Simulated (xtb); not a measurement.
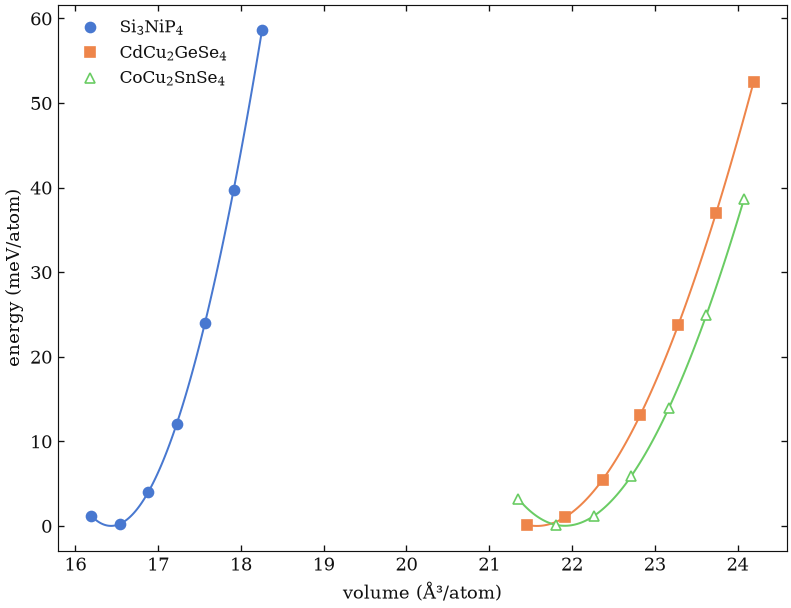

Figure. Energy against volume, with one curve for each compound, for CdCu₂GeSe₄, CoCu₂SnSe₄ and Si₃NiP₄ (all in space group I-42m (No. 121)).

The fitted equilibrium volumes, smallest first, are Si₃NiP₄ 16.430, CdCu₂GeSe₄ 21.576, CoCu₂SnSe₄ 21.912 Å³/atom. The fitted bulk moduli, smallest first, are CdCu₂GeSe₄ 63.7, CoCu₂SnSe₄ 67.9, Si₃NiP₄ 107.9 GPa.

Computed with xtb 6.7.1: interatomic potential or force field; energies at scaled volumes of the given cell, shape and fractions fixed, counted from the fit's minimum, third-order Birch-Murnaghan fit.

```json
{"setting": "method", "value": "GFN-FF"}
{"setting": "potentials", "value": "GFN FF"}
```

Caveats: periodic GFN-FF energy per atom depends on the supercell; shape and atomic fractions are frozen while scaling, which makes layered, chain and framework solids too stiff.

Time and hardware: 3 timed runs behind this took 0.51 to 1.3 s of wall time each, on one thread of AMD EPYC 7R43 (Zen 3) or Intel Xeon at 2.5 GHz (Skylake/Cascade Lake). Launch command: `xtb POSCAR --gfnff --grad`. The hosts were shared, so the times are rough.
